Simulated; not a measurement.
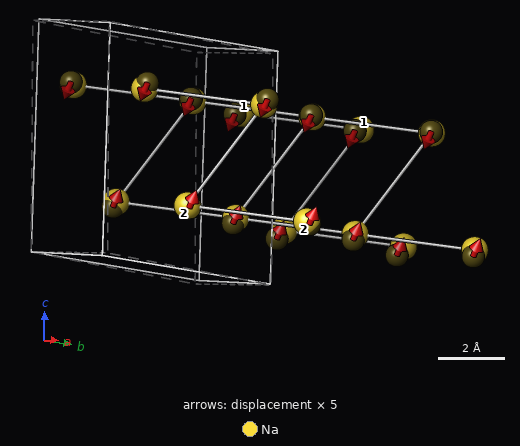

A symmetric starting cell of Na (made from another compound by putting Na in place of K), drawn pale, and a changed version of it, drawn solid. The red arrows show how the atoms are displaced (without the part that the change of the cell carries along), magnified 5 times. Besides, the cell is strained by +7.5 % along [1 −2 −1], −0.9 % roughly along [0 1 −1], −1.3 % along [3 1 1] (volume +5.1 %). A ball-and-stick model of the conventional cell (2 times the calculation's cell), repeated 2 × 2 × 1 with one cell outlined, seen from a free direction. Lengths and directions refer to the drawn axes.

Method: DFT PBEsol, scalar-relativistic, plane waves, PAW. Set-up: plane-wave cutoff 420 eV; k-point mesh 12 × 10 × 6; occupations gaussian; smearing width 0.1 eV; no spin polarisation.

### Describe the displacements and the computed response.

Atoms are displaced by 0.13 Å relative to the cell: Na1 0.13 Å roughly along [−3 0 −2]. No relaxation follows. The starting cell wasn't computed here and needn't be at equilibrium, so the pressure needn't be due to the change alone. The pressure is −1.3 GPa (not all of it need come from the change, since the unchanged cell can be under pressure at this level too). The principal stresses (compression positive) are −1.1 GPa along [2 2 1] and −1.4 GPa across it. The largest forces, 0.042 eV/Å, act on Na1 and Na2. Among the bonded contacts that change: Na–Na 4.069 → 3.851 Å, Na–Na 3.932 → 3.894 Å. The space group stays P-1 (No. 2).

The PBEsol single point behind this (2 atoms in its input) took 57 s of wall time on one thread (processor not recorded). Launch command: `dft run input.yaml --threads 1 --pin off --max-ram 1331MiB --backend cpu --events-out ev --progress --plain --runs-dir out`. The program was a development build.
